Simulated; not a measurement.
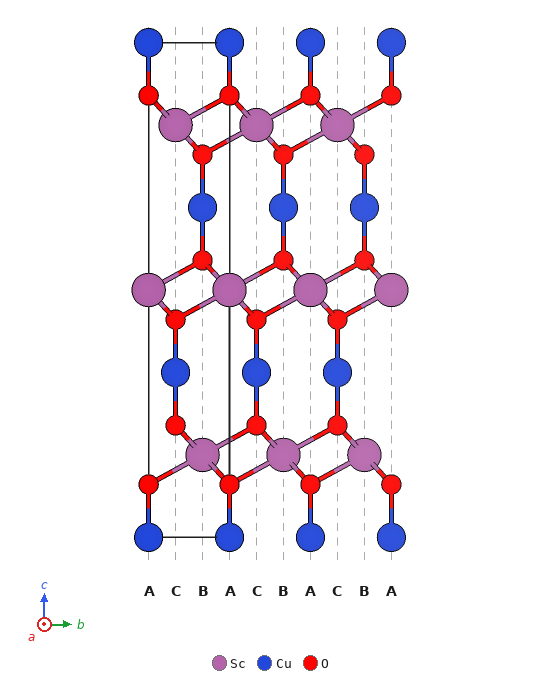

Projection along an edge of the hexagonal mesh, stacking direction c upwards. The dashed lines mark the three columns A (0, 0), B (1/3, 2/3) and C (2/3, 1/3). The sequence starts with the first layer at or above the cell's origin.

ScCuO2 (space group R-3m, No. 166). Coordinates: a calculation's input that goes back to an entry of the Crystallography Open Database (an earlier step may have relaxed or displaced it).

Q: Give the sequence of layers in one repeat, with element and column.

A: Cu(A) – O(A) – Sc(B) – O(C) – Cu(C) – O(C) – Sc(A) – O(B) – Cu(B) – O(B) – Sc(C) – O(A) (twelve layers in 17.03 Å).

Q: How are the O layers alone stacked?

A: O layers alone: ACCBBA, a sequence in which some neighbouring layers lie directly above each other.

Q: Which positions between or in the O layers do the other atoms fill?

A: Sc: three octahedral sites; Cu: three linear sites (per hexagonal cell).

Heights of the layers:

```tsv
layer	atoms (column)	height (Å)	to next (Å)
1	Cu(A)	0.00	1.82
2	O(A)	1.82	1.02
3	Sc(B)	2.84	1.02
4	O(C)	3.86	1.82
5	Cu(C)	5.68	1.82
6	O(C)	7.50	1.02
7	Sc(A)	8.52	1.02
8	O(B)	9.53	1.82
9	Cu(B)	11.35	1.82
10	O(B)	13.18	1.02
11	Sc(C)	14.19	1.02
12	O(A)	15.21	1.82
```

The PBEsol dynamics run behind this (4 atoms in its input) took 3.3 min of wall time on 4 threads of Arm Neoverse N1, with a peak memory of 0.6 GiB. Command: `dft run input.yaml --threads 4 --pin off --max-ram 3686MiB --backend cpu --events-out ev --progress --plain --runs-dir out`. The host was shared, and the program was a development build.
